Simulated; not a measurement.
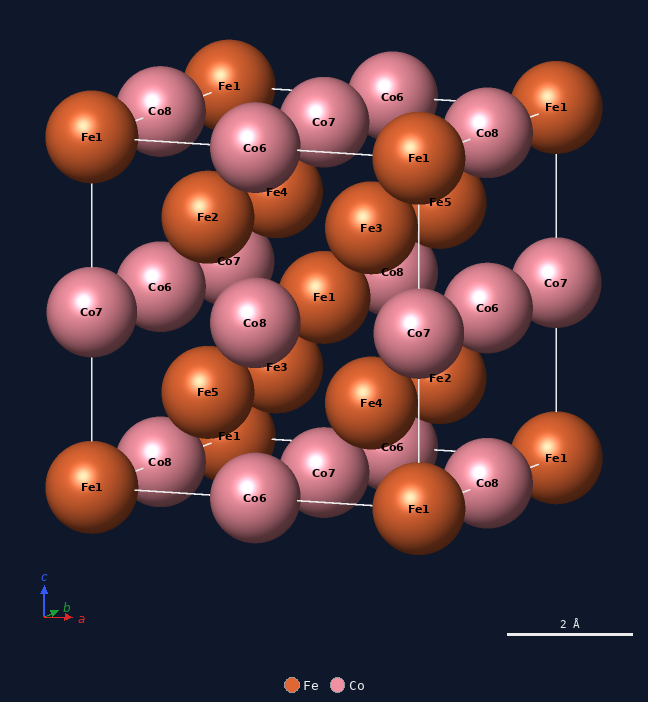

Figure 1. The structure as given in the input (spheres-only view of the cell 2 times as large as that of the calculation, set on its symmetry axes, seen slightly off an axis; atoms are numbered from 1 in the order of the input). An atom can appear more than once, as a periodic image.

**Two runs on Fe₅Co₃**

System: Fe₅Co₃ (8 atoms in the cell).
Method of run A: DFT, PBE, plane waves, PAW, Ueff = 1 eV on Co d, spin-polarised.

The structure derives from a Materials Project entry. Text and figures count atoms from 1; the logs count them from 0 in places.

Input file, run A:
```yaml
crystal:
  lattice:
    - [-2.8470688564, 2.8470688564, 2.8470688564]
    - [2.8470688564, -2.8470688564, 2.8470688564]
    - [2.8470688564, 2.8470688564, -2.8470688564]
  atoms:
    - { symbol: Fe, position: [0.0, 0.0, 0.0], spin: 2.7 }
    - { symbol: Fe, position: [0.0, 0.0, 0.5], spin: 3.02 }
    - { symbol: Fe, position: [0.0, 0.5, 0.0], spin: 3.02 }
    - { symbol: Fe, position: [0.5, 0.0, 0.0], spin: 3.02 }
    - { symbol: Fe, position: [0.5, 0.5, 0.5], spin: 3.02 }
    - { symbol: Co, position: [0.0, 0.5, 0.5], spin: 2.0 }
    - { symbol: Co, position: [0.5, 0.5, 0.0], spin: 2.0 }
    - { symbol: Co, position: [0.5, 0.0, 0.5], spin: 2.0 }
basis:
  ecutwfc: 420
kpoints:
  mp_grid: { grid: [8, 8, 8] }
hamiltonian:
  xc: pbe
  hubbard: { sites: [{ species: Co, l: d, u_eff: 1.0 }], double_counting: fll }
scf:
  occupations: { method: gaussian, width: 0.15 }
output:
  forces: true
  eigenvalues: true
  stress: true
magnetization:
  spin_polarized: true
```

Command:
```bash
dft run input.yaml --threads 2 --pin off --max-ram 5120MiB --backend cpu --events-out ev --progress --plain --runs-dir out
```

Hardware: 2 threads of Intel Xeon (Sapphire Rapids), 32 GiB of memory available, shared host.

Output, shortened to warnings, some set-up lines, iterations and results (run A):
```
Basis set: ecut = 420 eV, 1865 PW (Γ), exchange–correlation on 72×72×72 points (8 copies of the dense FFT grid, shifted against one another)
Symmetry: 48 space group operations
k-points: 29 of 512
Initial density: superposition of atomic densities (chi_scale 0.1, normalization cell)
[...]
SCF iter   1: F=—  HF=-37778.175567 eV  |F-HF|=—  |Δ(HF+E_count)|=         —  Δρ=6.05e-2 (↑3.67e-2 ↓6.05e-2)  dr2=5.79e0  dr2_m=6.08e-1  M=18.616 μB ∫|m|=18.816 μB  β_m=0.30  …
SCF iter   2: F=—  HF=-37778.993684 eV  |F-HF|=—  |Δ(HF+E_count)|=   8.18e-1  Δρ=8.95e-2 (↑2.49e-2 ↓8.95e-2)  dr2=7.92e0  dr2_m=1.34e0  M=18.520 μB ∫|m|=18.917 μB  β_m=0.30  …
SCF iter   3: F=—  HF=-37779.063854 eV  |F-HF|=—  |Δ(HF+E_count)|=   7.02e-2  Δρ=3.31e-2 (↑1.29e-2 ↓3.31e-2)  dr2=1.10e0  dr2_m=2.41e-1  M=18.528 μB ∫|m|=19.054 μB  β_m=0.30  …
SCF iter   4: F=—  HF=-37779.187542 eV  |F-HF|=—  |Δ(HF+E_count)|=   1.24e-1  Δρ=1.63e-2 (↑1.29e-2 ↓1.63e-2)  dr2=9.74e-2  dr2_m=1.47e-1  M=18.487 μB ∫|m|=19.158 μB  β_m=0.30 …
SCF iter   5: F=—  HF=-37779.339397 eV  |F-HF|=—  |Δ(HF+E_count)|=   1.52e-1  Δρ=1.47e-2 (↑1.02e-2 ↓1.47e-2)  dr2=6.63e-2  dr2_m=1.17e-1  M=18.471 μB ∫|m|=19.257 μB  β_m=0.30 …
[... 12 lines ...]
SCF iter  18: F=—  HF=-37779.577582 eV  |F-HF|=—  |Δ(HF+E_count)|=   1.55e-4  Δρ=2.27e-4 (↑1.54e-4 ↓2.27e-4)  dr2=7.14e-6  dr2_m=2.57e-5  M=18.421 μB ∫|m|=19.627 μB  β_m=0.57 …
SCF iter  19: F=—  HF=-37779.577686 eV  |F-HF|=—  |Δ(HF+E_count)|=   1.03e-4  Δρ=2.46e-4 (↑1.28e-4 ↓2.46e-4)  dr2=1.23e-4  dr2_m=4.08e-6  M=18.423 μB ∫|m|=19.632 μB  β_m=0.41 …
SCF iter  20: F=—  HF=-37779.577679 eV  |F-HF|=—  |Δ(HF+E_count)|=   6.57e-6  Δρ=3.01e-5 (↑1.13e-5 ↓3.01e-5)  dr2=4.95e-7  dr2_m=1.23e-7  M=18.422 μB ∫|m|=19.631 μB  β_m=0.64 …
SCF iter  21: F=-37779.577679 eV  HF=-37779.577679 eV  |F-HF|=1.74e-8  |Δ(HF+E_count)|=   3.44e-7  Δρ=1.31e-5 (↑4.42e-6 ↓1.31e-5)  dr2=9.83e-8  dr2_m=3.79e-8  M=18.422 μB …
SCF 1 converged in 21 iterations: F = -37779.577679 eV  dr2 = 9.83e-8
SCF converged after 21 iterations
Magnetization: 18.4223 μB (74.7112 up, 56.2888 down)
Absolute magnetization: 19.6339 μB (∫|ρ↑−ρ↓|, with the PAW one-centre terms)
Spin contamination: 0.3839 ħ² per cell (⟨S²⟩ above its minimum at these occupations)
Per-site moments (μB) at R_I (Å): [(2.409700049535719, 1.0170740068359378), (2.7321084347297444, 1.0170740068359378), (2.732108434729745, 1.0170740068359378), (2.7321084347297484, 1.0170740068359378), (2.7321084347297453, 1.0170740068359378), (1.8602633205764096, 1.0170740068359378), …
Free energy (F): -37779.577679 eV
Harris-Foulkes:  -37779.577679 eV  (|F-HF|=1.74e-8)
Internal energy: -37779.545860 eV  (E = F + TS)
E sigma→0 (E₀):  -37779.561770 eV
Entropy (-TS):   -0.031819 eV (-3.977 meV/atom)
Fermi energy:    18.227585 eV
--- Per-component energies (eV) ---
  E_band       = -1884.211110
  E_kinetic    = 3102.043754
  E_local      = -19198.410016  (includes V_loc(G=0)·N_el)
  E_nonlocal   = 2464.662336
  E_hartree    = 8046.269927
  E_xc         = -1063.404434
  E_vxc        = -1370.386629  (∫ρ·V_xc dr)
  E_hubbard    = 1.793099  (on-site DFT+U / exact-exchange correction)
  E_vhub       = -8.124255  (the Hubbard potential's part of the band-sum identity)
  E_paw        = -11382.123695  (= ΣΔE_a)
  E_vpaw       = -2966.524561  (= ΣTr[D̂ρ^β])
  E_aug_tail   = 0.003532  (compensation charges beyond the density's cutoff)
  E_ewald      = -19750.380361
  E_smearing   = -0.031819  (= −TS)
  E_closure    = 0.000000  (closes the sum)
  Σ components = -37779.577679   (vs F -37779.577679, Δ=0.00e0)
--- Forces (eV/Å), atoms counted from 1 ---
  atom   1  Fe    -0.00000000     0.00000000     0.00000000
  atom   2  Fe     0.00000000    -0.00000000    -0.00000000
  atom   3  Fe     0.00000000    -0.00000000    -0.00000000
  atom   4  Fe     0.00000000    -0.00000000     0.00000000
  atom   5  Fe     0.00000000    -0.00000000     0.00000000
  atom   6  Co    -0.00000000    -0.00000000    -0.00000000
  atom   7  Co     0.00000000     0.00000000    -0.00000000
  atom   8  Co     0.00000000     0.00000000    -0.00000000
  max |Σ_I F_I| component: 4.16e-28 eV/Å
--- Stress (GPa, compression-positive) ---
        0.369081      -0.000000       0.000000
       -0.000000       0.369081      -0.000000
       -0.000000      -0.000000       0.369081
  P = ⅓ Tr σ = 0.3691 GPa (3.691 kbar)
Occupation matrices written to [file]
```

Run B used a changed input.

The two runs side by side:

| quantity | run A | run B |
| --- | --- | --- |
| outcome | converged | converged |
| free energy per atom (eV) | −4722.4472 | −4722.6779 |
| energy per atom, smearing taken to zero (eV) | −4722.4452 | −4722.6759 |
| gap on the mesh (eV) | 0.00 | 0.00 |
| net moment of the cell (μB) | 18.42 | 18.36 |
| absolute moment of the cell (μB) | 19.63 | 19.48 |
| pressure (GPa) | 0.37 | −0.23 |
| largest force (eV/Å) | 0.000 | 0.000 |
| SCF iterations | 21 | 15 |
| irreducible k-points | 29 | 29 |
| plane waves at Γ | 1865 | 1865 |
| wall time (shared host) | 23 s | 23 s |

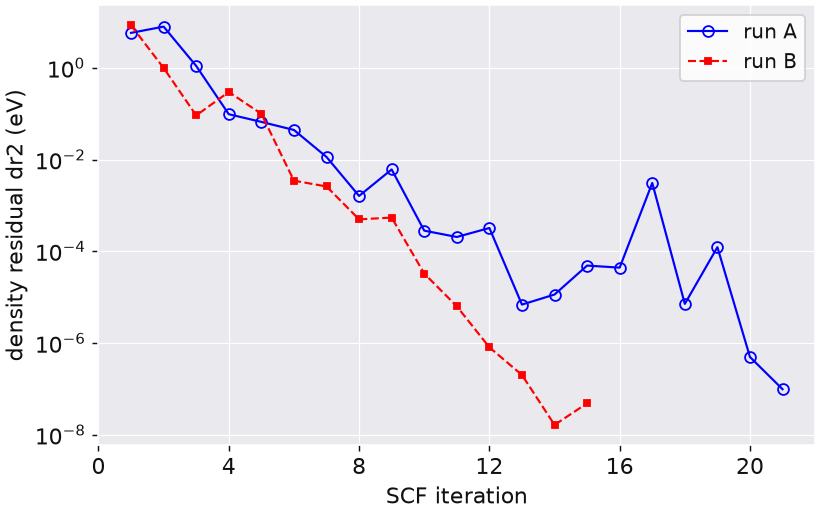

Figure 2. Convergence of the two runs: density residual dr2 against the SCF iteration. Run A takes 21 iterations in all, and run B takes 15.

Which change of the input explains these differences?

The change (lines with − go, lines with + come):
```diff
-  hubbard: { sites: [{ species: Co, l: d, u_eff: 1.0 }], double_counting: fll }
+  populations: true
```

The total energies belong to different models, so their difference says nothing on which is more stable or more accurate. The net moment of the cell goes from 18.42 to 18.36 μB. The pressure goes from 0.37 to −0.23 GPa. The SCF takes 15 iterations against 21.

Output, shortened to warnings, some set-up lines, iterations and results (run B):
```
Basis set: ecut = 420 eV, 1865 PW (Γ), exchange–correlation on 72×72×72 points (8 copies of the dense FFT grid, shifted against one another)
Symmetry: 48 space group operations
k-points: 29 of 512
Initial density: superposition of atomic densities (chi_scale 0.1, normalization cell)
[...]
SCF iter   1: F=—  HF=-37779.986335 eV  |F-HF|=—  |Δ(HF+E_count)|=         —  Δρ=8.08e-2 (↑5.12e-2 ↓8.08e-2)  dr2=8.45e0  dr2_m=8.01e-1  M=18.597 μB ∫|m|=18.937 μB  β_m=0.30  …
SCF iter   2: F=—  HF=-37777.458190 eV  |F-HF|=—  |Δ(HF+E_count)|=    2.53e0  Δρ=4.02e-2 (↑1.41e-2 ↓4.02e-2)  dr2=9.93e-1  dr2_m=4.47e-1  M=18.783 μB ∫|m|=19.300 μB  β_m=0.38 …
SCF iter   3: F=—  HF=-37779.370465 eV  |F-HF|=—  |Δ(HF+E_count)|=    1.91e0  Δρ=1.69e-2 (↑1.56e-2 ↓1.69e-2)  dr2=9.17e-2  dr2_m=1.69e-1  M=18.661 μB ∫|m|=19.413 μB  β_m=0.60 …
SCF iter   4: F=—  HF=-37781.149291 eV  |F-HF|=—  |Δ(HF+E_count)|=    1.78e0  Δρ=1.30e-2 (↑1.30e-2 ↓1.25e-2)  dr2=2.98e-1  dr2_m=2.92e-2  M=18.475 μB ∫|m|=19.456 μB  β_m=0.69 …
SCF iter   5: F=—  HF=-37781.394840 eV  |F-HF|=—  |Δ(HF+E_count)|=   2.46e-1  Δρ=9.46e-3 (↑9.46e-3 ↓3.92e-3)  dr2=9.92e-2  dr2_m=1.01e-2  M=18.415 μB ∫|m|=19.477 μB  β_m=0.66 …
[... 6 lines ...]
SCF iter  12: F=—  HF=-37781.423557 eV  |F-HF|=—  |Δ(HF+E_count)|=   2.32e-7  Δρ=2.14e-5 (↑2.14e-5 ↓1.65e-5)  dr2=8.06e-7  dr2_m=1.26e-8  M=18.356 μB ∫|m|=19.477 μB  β_m=0.72 …
SCF iter  13: F=—  HF=-37781.423557 eV  |F-HF|=—  |Δ(HF+E_count)|=   6.79e-8  Δρ=1.03e-5 (↑6.75e-6 ↓1.03e-5)  dr2=2.01e-7  dr2_m=1.09e-8  M=18.356 μB ∫|m|=19.477 μB  β_m=0.86 …
SCF iter  14: F=—  HF=-37781.423557 eV  |F-HF|=—  |Δ(HF+E_count)|=   1.49e-8  Δρ=3.15e-6 (↑1.64e-6 ↓3.15e-6)  dr2=1.64e-8  dr2_m=1.09e-9  M=18.356 μB ∫|m|=19.477 μB  β_m=0.93 …
SCF iter  15: F=-37781.423557 eV  HF=-37781.423557 eV  |F-HF|=4.47e-8  |Δ(HF+E_count)|=  6.04e-10  Δρ=5.26e-6 (↑1.88e-6 ↓5.26e-6)  dr2=4.84e-8  dr2_m=2.64e-9  M=18.356 μB …
SCF 1 converged in 15 iterations: F = -37781.423557 eV  dr2 = 4.84e-8
SCF converged after 15 iterations
Magnetization: 18.3558 μB (74.6779 up, 56.3221 down)
Absolute magnetization: 19.4793 μB (∫|ρ↑−ρ↓|, with the PAW one-centre terms)
Spin contamination: 0.3509 ħ² per cell (⟨S²⟩ above its minimum at these occupations)
Per-site moments (μB) at R_I (Å): [(2.4289634352016556, 1.0170740068359378), (2.734952615222083, 1.0170740068359378), (2.7349526152220838, 1.0170740068359378), (2.7349526152220838, 1.0170740068359378), (2.7349526152220824, 1.0170740068359378), (1.8105949330832465, 1.0170740068359378), …
Free energy (F): -37781.423557 eV
Harris-Foulkes:  -37781.423557 eV  (|F-HF|=4.47e-8)
Internal energy: -37781.391098 eV  (E = F + TS)
E sigma→0 (E₀):  -37781.407328 eV
Entropy (-TS):   -0.032459 eV (-4.057 meV/atom)
Fermi energy:    18.251913 eV
--- Per-component energies (eV) ---
  E_band       = -1879.183308
  E_kinetic    = 3101.925894
  E_local      = -19193.461749  (includes V_loc(G=0)·N_el)
  E_nonlocal   = 2462.335897
  E_hartree    = 8042.299740
  E_xc         = -1063.544233
  E_vxc        = -1370.582586  (∫ρ·V_xc dr)
  E_paw        = -11380.569813  (= ΣΔE_a)
  E_vpaw       = -2963.998232  (= ΣTr[D̂ρ^β])
  E_aug_tail   = 0.003528  (compensation charges beyond the density's cutoff)
  E_ewald      = -19750.380361
  E_smearing   = -0.032459  (= −TS)
  E_closure    = 0.000000  (closes the sum)
  Σ components = -37781.423557   (vs F -37781.423557, Δ=0.00e0)
--- Forces (eV/Å), atoms counted from 1 ---
  atom   1  Fe    -0.00000000    -0.00000000     0.00000000
  atom   2  Fe     0.00000000    -0.00000000    -0.00000000
  atom   3  Fe     0.00000000    -0.00000000     0.00000000
  atom   4  Fe     0.00000000    -0.00000000    -0.00000000
  atom   5  Fe     0.00000000    -0.00000000     0.00000000
  atom   6  Co     0.00000000    -0.00000000     0.00000000
  atom   7  Co     0.00000000     0.00000000     0.00000000
  atom   8  Co     0.00000000    -0.00000000     0.00000000
  max |Σ_I F_I| component: 4.12e-28 eV/Å
--- Stress (GPa, compression-positive) ---
       -0.231619      -0.000000      -0.000000
       -0.000000      -0.231619       0.000000
        0.000000      -0.000000      -0.231619
  P = ⅓ Tr σ = -0.2316 GPa (-2.316 kbar)
--- Löwdin populations: 8 sites ---
  site symbol       q [e]    m [muB]
     0     Fe     15.8442     2.4917
     1     Fe     15.7439     2.7842
     2     Fe     15.7439     2.7842
     3     Fe     15.7439     2.7842
     4     Fe     15.7439     2.7842
     5     Co     16.7543     1.7885
     6     Co     16.7543     1.7885
     7     Co     16.7543     1.7885
  spilling = 0.014636 (of n_electrons = 131.000000)
```
